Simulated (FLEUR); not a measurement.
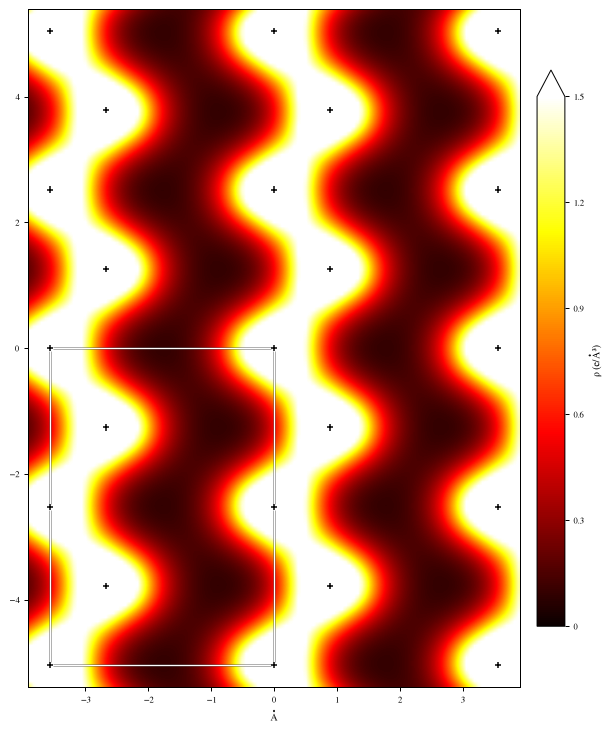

The total electron density on a plane through atoms (crosses mark nuclei in the plane).

Theory: Kohn-Sham DFT of a periodic cell, PBEsol, all-electron in FLEUR MaX-R8.1 (later development tree).

Candidates:
A. AlN, a = 4.37 Å, b = 4.37 Å, c = 4.37 Å, α = 90.00°, β = 90.00°, γ = 90.00°. Space group F-43m; a cell that goes back to a database of computed crystals (as listed there, or changed since), not necessarily the ambient phase.
B. Si, a = 5.44 Å, b = 5.44 Å, c = 5.44 Å, α = 90.00°, β = 90.00°, γ = 90.00°. Space group Fd-3m; a cell that goes back to a database of computed crystals (as listed there, or changed since), not necessarily the ambient phase.
C. C, a = 3.57 Å, b = 3.57 Å, c = 3.57 Å, α = 90.00°, β = 90.00°, γ = 90.00°. Space group Fd-3m.

Which candidate gave the map?

Answer. Candidate C: C on the (011) plane of the conventional cell, which holds C. C–C (1.54 Å): ρ at the midpoint is about 1.6 e/Å³.

Timing: 3 timed runs behind this (PBEsol single point; inputs of 2 atoms) needed 22 to 98 s of wall time each, on one thread of Arm Neoverse V1 or Arm Neoverse V2. Launch command: `inpgen -f crystal.txt -profile fastHighL; fleur_MPI`. The hosts were shared with other jobs.
